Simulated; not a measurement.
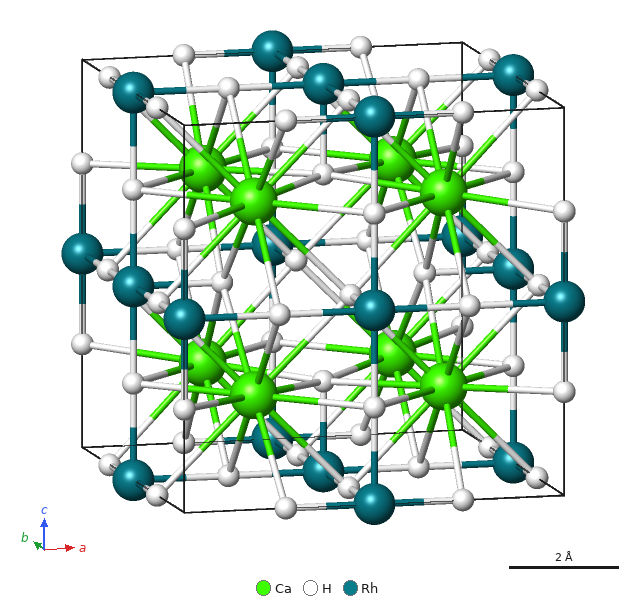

The image is a ball-and-stick drawing of a crystal, viewed slightly off an axis. Lines trace the edges of the conventional unit cell.

Cell: a = 7.27 Å, b = 7.27 Å, c = 7.27 Å, α = 90.00°, β = 90.00°, γ = 90.00°.

Contacts drawn as bonds: Ca–H up to 2.79 Å, H–Rh up to 2.21 Å (cut-off distances).

The composition is Ca$_{4}$H$_{12}$Rh$_{3}$.

Question: What lattice type does the structure have?

Answer: Body-centred cubic.

Question: What are the neighbours of Ca?

Answer: Each Ca has twelve H in a cuboctahedral arrangement at about 2.6 Å.

Question: Describe the connectivity.

Answer: The bonds build a three-dimensional framework.

The structure was taken from a structure listed in the Materials Project. Earlier steps of the study may have refined or changed the cell and positions. It was the input of a calculation with the program.

Cost: the run behind this (19 atoms in its input) took 24 s on one thread of Arm Neoverse V1. The host was shared with other jobs. The program was a development build.
